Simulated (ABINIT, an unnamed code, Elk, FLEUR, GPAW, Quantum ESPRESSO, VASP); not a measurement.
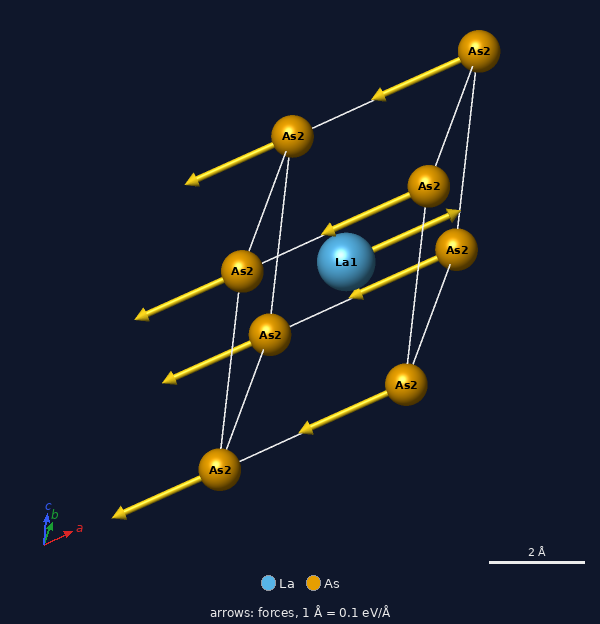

LaAs (2 atoms) with its atoms moved off their places at random, by some hundredths of an ångström. The arrows are the forces from FLEUR (all-electron). The parent cell is a structure as deposited in the Crystallography Open Database.

```
La As
1.0
     0.00000    3.07550    3.07550
     3.07550    0.00000    3.07550
     3.07550    3.07550    0.00000
La As
1 1
Direct
  0.49137 0.49363 0.50858
  0.00824 0.99519 0.00757
```

The same cell was run in seven programs or potential sets. Alike in all runs: functional PBE; k mesh 8 × 8 × 8 on the run's cell of 2 atoms; occupations fermi-dirac, width 0.05 eV; no spin polarisation; no spin-orbit coupling. The table gives the Cartesian components of the force on La1; with the net force removed, that on As2 is equal and opposite.

```tsv
program	Fx on La1 (eV/Å)	Fy on La1 (eV/Å)	Fz on La1 (eV/Å)
FLEUR (all-electron)	0.005	0.137	0.160
Quantum ESPRESSO (SSSP 1.3 efficiency)	0.005	0.140	0.163
ABINIT (JTH PAW PBE v2.0)	0.005	0.141	0.161
VASP (PBE potentials, release 64 La, As)	0.005	0.138	0.161
GPAW (PAW data 1.2.1)	?	?	?
Elk (all-electron)	0.005	0.138	0.162
unnamed-code LAPW (all-electron)	0.005	0.136	0.159
```

### Estimate the row of GPAW (PAW data 1.2.1).

(0.005, 0.139, 0.162) eV/Å on La1. The medians of the other rows are 0.005, 0.138, 0.161 eV/Å.

### How well do the programs agree?

The size of the force spans 0.209 to 0.215 eV/Å. Against the median force vectors, the rows deviate by 0.002 eV/Å rms as a rule and by 0.003 eV/Å at most. With one functional throughout, the spread comes from potentials, basis sets and numerical settings. Deviations count direction as well as size.

Notes on single rows: GPAW (PAW data 1.2.1): one-centre terms of the f shell are cut off; Elk (all-electron): with lmaxo under 10 this program's forces and energies of distorted or low-symmetry cells aren't converged.

Cost of the runs:

- FLEUR: started by `inpgen -f crystal.txt -profile fastHighL; fleur_MPI`.
- Quantum ESPRESSO: started by `OMP_NUM_THREADS=1 pw.x -in pw.in > pw.out`.
- ABINIT: started by `abinit run.abi > log 2>&1`.
- VASP: started by `mpirun -np 1 vasp_std > vasp.out`.
- GPAW: started by `OMP_NUM_THREADS=1 python run.py`.
- Elk: started by `OMP_NUM_THREADS=4 elk`.
- unnamed code: 42 s of wall time on 2 threads of an Intel Xeon Platinum 8488C (Sapphire Rapids), started by `dft run input.yaml --threads 2 --pin off --max-ram 5120MiB --backend cpu --events-out ev --progress --plain --runs-dir out`.

Each run was timed once on a host shared with other jobs, which can slow it. A time includes anything else that the run computed. The unnamed code was a development build. The version of Quantum ESPRESSO was 7.5.
